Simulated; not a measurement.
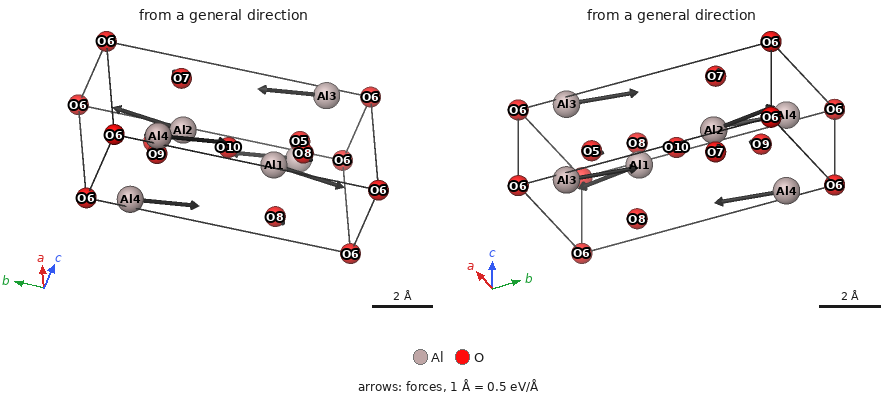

Crystal structure, spheres-only style, seen from two general directions. The frame is the simulation cell; atoms at its boundary are shown with their periodic copies. The arrows are the computed forces on the atoms.

System: Al2O3. Setup: DFT LDA, scalar-relativistic, plane waves, PAW; plane-wave cutoff 420 eV, a 6×4×8 sampling of the Brillouin zone, Gaussian smearing of 0.05 eV, no spin polarisation.

Is the structure at a minimum of the energy?

No. The atoms still feel forces of up to about 1 eV/Å, far above a usual threshold of 0.01 to 0.03 eV/Å.

On which atom is the force largest?

All Al atoms, about 1 eV/Å.

The initial geometry was a structure listed in the Materials Project. The cell was then strained or its atoms displaced on purpose. It was the input of a calculation with the program.

Time and hardware: the LDA single point behind this (10 atoms in its input) took 2 s on 2 threads of AMD EPYC 9R45 (Zen 5), with a peak memory of 0.54 GiB. The host was shared, so the time is rough. The program was a development build.
